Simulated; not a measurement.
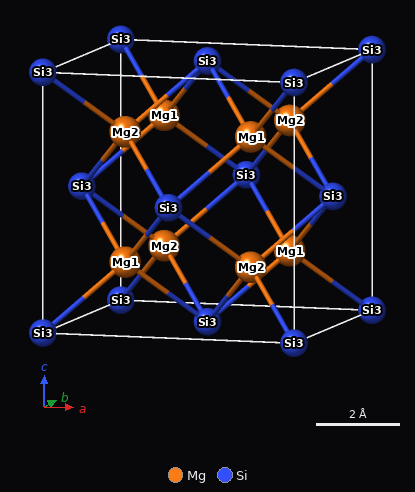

Figure 1. The structure as given in the input (ball-and-stick view of the cell 4 times as large as that of the calculation, set on its symmetry axes, seen slightly off an axis; atoms are numbered from 1 in the order of the input).

**Mg₂Si: a changed input and its effect**

System: Mg₂Si (Fm-3m, 3 atoms in the cell).
Method of run A: DFT, LDA, PAW with the program's default frozen-core files, scalar-relativistic; relaxation of cell and atoms, no spin polarisation.

The structure derives from an entry of the Crystallography Open Database. Text and figures count atoms from 1; the logs count them from 0 in places.

## Input, run A
```yaml
crystal:
  lattice:
    - [0.0, 3.1955, 3.1955]
    - [3.1955, 0.0, 3.1955]
    - [3.1955, 3.1955, 0.0]
  atoms:
    - { symbol: Mg, position: [0.25, 0.25, 0.25] }
    - { symbol: Mg, position: [0.75, 0.75, 0.75] }
    - { symbol: Si, position: [0.0, 0.0, 0.0] }
kpoints:
  mp_grid: { grid: [8, 8, 8] }
scf:
  occupations: { method: fermi_dirac, width: 0.1 }
hamiltonian:
  xc: lda
  pseudopotentials: { kind: paw }
relax:
  f_tol: 0.002
  max_steps: 80
  cell: {}
output:
  forces: true
  stress: true
  write_density: true
  write_potential: true
  elf: true
  volumetric_format: npy
```

Launched with:
```bash
dft run input.yaml --threads 2 --pin off --max-ram 6144MiB --backend cpu --events-out ev --progress --plain --runs-dir out
```

Hardware: 2 threads of Intel Xeon (Sapphire Rapids), 16 GiB of memory available, shared host.

## Output, shortened to warnings, some set-up lines, iterations and results (run A)
```
Basis set: ecut = 420 eV, 1243 PW (Γ)
Symmetry: 48 space group operations
k-points: 29 of 512
Initial density: superposition of atomic densities (neutral atoms: chi_scale 0, normalization atom), corrected by the library's trained network
[...]
SCF iter   1: F=—  HF=-4412.348409 eV  |F-HF|=—  |Δ(HF+E_count)|=         —  Δρ=7.46e-3  dr2=4.59e-2  ethr=1.77e-3  ⟨swp⟩=5.1  Hψ=2328  notcnv=0
SCF iter   2: F=—  HF=-4412.334700 eV  |F-HF|=—  |Δ(HF+E_count)|=   1.37e-2  Δρ=4.15e-3  dr2=1.98e-2  ethr=1.91e-4  ⟨swp⟩=1.1  Hψ=710  notcnv=0
SCF iter   3: F=—  HF=-4412.329345 eV  |F-HF|=—  |Δ(HF+E_count)|=   5.36e-3  Δρ=9.48e-4  dr2=9.95e-4  ethr=8.24e-5  ⟨swp⟩=2.0  Hψ=559  notcnv=0
SCF iter   4: F=—  HF=-4412.329214 eV  |F-HF|=—  |Δ(HF+E_count)|=   1.31e-4  Δρ=3.14e-4  dr2=1.22e-4  ethr=4.15e-6  ⟨swp⟩=1.1  Hψ=473  notcnv=0
SCF iter   5: F=—  HF=-4412.329235 eV  |F-HF|=—  |Δ(HF+E_count)|=   2.02e-5  Δρ=1.04e-4  dr2=1.52e-5  ethr=5.10e-7  ⟨swp⟩=1.5  Hψ=484  notcnv=0
[... 27 lines ...]
SCF iter   3: F=—  HF=-4412.371272 eV  |F-HF|=—  |Δ(HF+E_count)|=   5.86e-8  Δρ=1.00e-6  dr2=6.37e-10  ethr=5.41e-11  ⟨swp⟩=2.4  Hψ=649  notcnv=0
SCF iter   4: F=—  HF=-4412.371272 eV  |F-HF|=—  |Δ(HF+E_count)|=  1.86e-10  Δρ=3.64e-7  dr2=1.77e-10  ethr=2.65e-12  ⟨swp⟩=1.6  Hψ=576  notcnv=0
SCF iter   5: F=-4412.371272 eV  HF=-4412.371272 eV  |F-HF|=1.27e-11  |Δ(HF+E_count)|=  9.09e-12  Δρ=1.82e-7  dr2=2.10e-11  ethr=1.00e-12  ⟨swp⟩=4.0  Hψ=2350  notcnv=0
SCF 5 converged in 5 iterations: F = -4412.371272 eV  dr2 = 2.10e-11
relax step   5: F+E_penalty+E_count = -4412.37127192 eV  Δ(F+E_penalty+E_count) = +3.060e-4 eV  max|allowed force component| = 6.168e-17 eV/Å  Δτ_max = 0.0000 Å  P = -0.008 …
basis re-selected at this cell: Δ(F+E_penalty+E_count) = +3.060e-4 eV, ΔP = -0.006 GPa vs the last step (what re-selecting the basis moved, of the pressure what is left beyond the Pulay correction that the steps carried, after the strain that the cell walked since its last selection, with what the …
SCF converged after 5 iterations
Free energy (F): -4412.371272 eV
Harris-Foulkes:  -4412.371272 eV  (|F-HF|=1.27e-11)
Internal energy: -4412.363732 eV  (E = F + TS)
E sigma→0 (E₀):  -4412.367502 eV
Entropy (-TS):   -0.007539 eV (-2.513 meV/atom)
Fermi energy:    6.193807 eV
--- Per-component energies (eV) ---
  E_band       = -696.282753
  E_kinetic    = 192.646583
  E_local      = -3367.124063  (includes V_loc(G=0)·N_el)
  E_nonlocal   = 219.991124
  E_hartree    = 1220.068406
  E_xc         = -112.532598
  E_vxc        = -122.172039  (∫ρ·V_xc dr)
  E_paw        = -1028.483896  (= ΣΔE_a)
  E_vpaw       = -59.761187  (= ΣTr[D̂ρ^β])
  E_aug_tail   = 0.000014  (compensation charges beyond the density's cutoff)
  E_ewald      = -1537.314592
  E_core_change = 0.385289  (= ΣΔE_core)
  E_smearing   = -0.007539  (= −TS)
  E_closure    = 0.000000  (closes the sum)
  Σ components = -4412.371272   (vs F -4412.371272, Δ=0.00e0)
--- Forces (eV/Å), atoms counted from 1 ---
  atom   1  Mg     0.00000000    -0.00000000     0.00000000
  atom   2  Mg    -0.00000000     0.00000000    -0.00000000
  atom   3  Si    -0.00000000    -0.00000000     0.00000000
  max |Σ_I F_I| component: 1.85e-17 eV/Å
--- Stress (GPa, compression-positive) ---
       -0.008350      -0.000000       0.000000
       -0.000000      -0.008350      -0.000000
        0.000000       0.000000      -0.008350
  P = ⅓ Tr σ = -0.0084 GPa (-0.084 kbar)
--- Relaxed structure (4 steps of the walk, 4 accepted, 1 SCFs on fresh bases) ---
  F+E_penalty+E_count = -4412.37127192 eV   max|allowed force component| = 6.168e-17 eV/Å   (the final SCF, on the basis selected at the relaxed cell)
  cell:  # Å, volume = 61.3209 Å³
    - [-6.241830740297098e-34, 3.129868869045748, 3.129868869045748]
    - [3.129868869045748, 7.260905146876216e-34, 3.129868869045748]
[...]
```

The input of run B differs as follows (lines with − go, lines with + come):
```diff
-  mp_grid: { grid: [8, 8, 8] }
+  mp_grid: { grid: [12, 12, 12] }
+  initial_density: { chi_scale: 0.0 }
-  write_density: true
-  write_potential: true
-  elf: true
-  volumetric_format: npy
```

Predict how the results change.

The free energy of run B is 1.1 meV per atom lower, which comes mainly from the change of mesh; a solver setting shouldn't move a converged energy. The number of SCF iterations is the same. The irreducible k-points go from 29 to 72. On the same kind of shared host run B took about 1.8 times as long.

## Output, shortened to warnings, some set-up lines, iterations and results (run B)
```
Basis set: ecut = 420 eV, 1243 PW (Γ)
Symmetry: 48 space group operations
k-points: 72 of 1728
Initial density: superposition of atomic densities (chi_scale 0, normalization cell)
[...]
SCF iter   1: F=—  HF=-4412.975425 eV  |F-HF|=—  |Δ(HF+E_count)|=         —  Δρ=3.47e-2  dr2=1.91e0  ethr=3.10e-3  ⟨swp⟩=5.2  Hψ=5697  notcnv=0
SCF iter   2: F=—  HF=-4412.356428 eV  |F-HF|=—  |Δ(HF+E_count)|=   6.19e-1  Δρ=1.11e-2  dr2=8.51e-2  ethr=3.10e-3  ⟨swp⟩=3.0  Hψ=2554  notcnv=0
SCF iter   3: F=—  HF=-4412.335936 eV  |F-HF|=—  |Δ(HF+E_count)|=   2.05e-2  Δρ=5.07e-3  dr2=1.64e-2  ethr=3.54e-4  ⟨swp⟩=2.0  Hψ=1732  notcnv=0
SCF iter   4: F=—  HF=-4412.332935 eV  |F-HF|=—  |Δ(HF+E_count)|=   3.00e-3  Δρ=9.67e-4  dr2=6.00e-4  ethr=6.85e-5  ⟨swp⟩=1.0  Hψ=1152  notcnv=0
SCF iter   5: F=—  HF=-4412.332816 eV  |F-HF|=—  |Δ(HF+E_count)|=   1.19e-4  Δρ=9.77e-5  dr2=5.09e-6  ethr=2.50e-6  ⟨swp⟩=1.6  Hψ=1354  notcnv=0
[... 27 lines ...]
SCF iter   3: F=—  HF=-4412.374557 eV  |F-HF|=—  |Δ(HF+E_count)|=   5.75e-8  Δρ=1.03e-6  dr2=6.33e-10  ethr=5.26e-11  ⟨swp⟩=2.1  Hψ=1434  notcnv=0
SCF iter   4: F=—  HF=-4412.374557 eV  |F-HF|=—  |Δ(HF+E_count)|=  1.98e-10  Δρ=3.81e-7  dr2=1.86e-10  ethr=2.64e-12  ⟨swp⟩=2.0  Hψ=1642  notcnv=0
SCF iter   5: F=-4412.374557 eV  HF=-4412.374557 eV  |F-HF|=2.00e-11  |Δ(HF+E_count)|=  1.27e-11  Δρ=2.05e-7  dr2=2.06e-11  ethr=1.00e-12  ⟨swp⟩=4.0  Hψ=5550  notcnv=0
SCF 5 converged in 5 iterations: F = -4412.374557 eV  dr2 = 2.06e-11
relax step   5: F+E_penalty+E_count = -4412.37455750 eV  Δ(F+E_penalty+E_count) = +3.023e-4 eV  max|allowed force component| = 6.553e-17 eV/Å  Δτ_max = 0.0000 Å  P = -0.008 …
basis re-selected at this cell: Δ(F+E_penalty+E_count) = +3.023e-4 eV, ΔP = -0.006 GPa vs the last step (what re-selecting the basis moved, of the pressure what is left beyond the Pulay correction that the steps carried, after the strain that the cell walked since its last selection, with what the …
SCF converged after 5 iterations
Free energy (F): -4412.374557 eV
Harris-Foulkes:  -4412.374557 eV  (|F-HF|=2.00e-11)
Internal energy: -4412.368632 eV  (E = F + TS)
E sigma→0 (E₀):  -4412.371595 eV
Entropy (-TS):   -0.005926 eV (-1.975 meV/atom)
Fermi energy:    6.198422 eV
--- Per-component energies (eV) ---
  E_band       = -696.310987
  E_kinetic    = 192.631747
  E_local      = -3367.315542  (includes V_loc(G=0)·N_el)
  E_nonlocal   = 219.999541
  E_hartree    = 1220.152577
  E_xc         = -112.530490
  E_vxc        = -122.168895  (∫ρ·V_xc dr)
  E_paw        = -1028.483691  (= ΣΔE_a)
  E_vpaw       = -59.763053  (= ΣTr[D̂ρ^β])
  E_aug_tail   = 0.000014  (compensation charges beyond the density's cutoff)
  E_ewald      = -1537.208077
  E_core_change = 0.385289  (= ΣΔE_core)
  E_smearing   = -0.005926  (= −TS)
  E_closure    = -0.000000  (closes the sum)
  Σ components = -4412.374557   (vs F -4412.374557, Δ=0.00e0)
--- Forces (eV/Å), atoms counted from 1 ---
  atom   1  Mg     0.00000000     0.00000000     0.00000000
  atom   2  Mg    -0.00000000    -0.00000000    -0.00000000
  atom   3  Si    -0.00000000     0.00000000     0.00000000
  max |Σ_I F_I| component: 4.63e-17 eV/Å
--- Stress (GPa, compression-positive) ---
       -0.008271       0.000000      -0.000000
       -0.000000      -0.008271      -0.000000
       -0.000000       0.000000      -0.008271
  P = ⅓ Tr σ = -0.0083 GPa (-0.083 kbar)
--- Relaxed structure (4 steps of the walk, 4 accepted, 1 SCFs on fresh bases) ---
  F+E_penalty+E_count = -4412.37455750 eV   max|allowed force component| = 6.553e-17 eV/Å   (the final SCF, on the basis selected at the relaxed cell)
  cell:  # Å, volume = 61.3336 Å³
    - [4.076297626316471e-34, 3.130085740047963, 3.130085740047963]
    - [3.130085740047963, 1.3757504488818095e-33, 3.130085740047963]
[...]
```

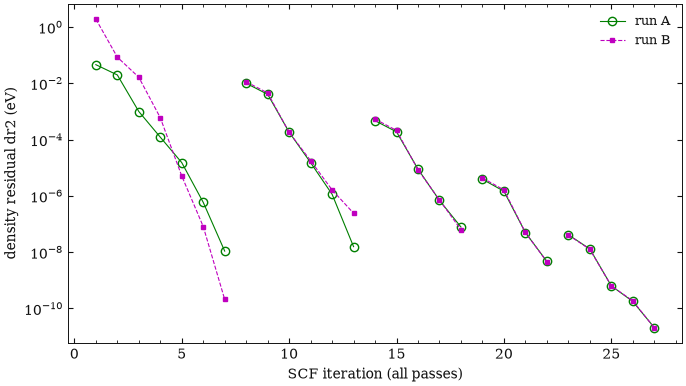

Figure 2. Convergence of the two runs: density residual dr2 against the SCF iteration. A break in a curve parts two SCF passes. Run A takes 27 iterations in all, and run B takes 27.

## The two runs side by side

| quantity | run A | run B |
| --- | --- | --- |
| outcome | converged | converged |
| free energy per atom (eV) | −1470.7904 | −1470.7915 |
| energy per atom, smearing taken to zero (eV) | −1470.7892 | −1470.7905 |
| pressure (GPa) | −0.01 | −0.01 |
| largest force (eV/Å) | 0.000 | 0.000 |
| SCF iterations | 27 | 27 |
| irreducible k-points | 29 | 72 |
| wall time (shared host) | 2.1 s | 3.9 s |
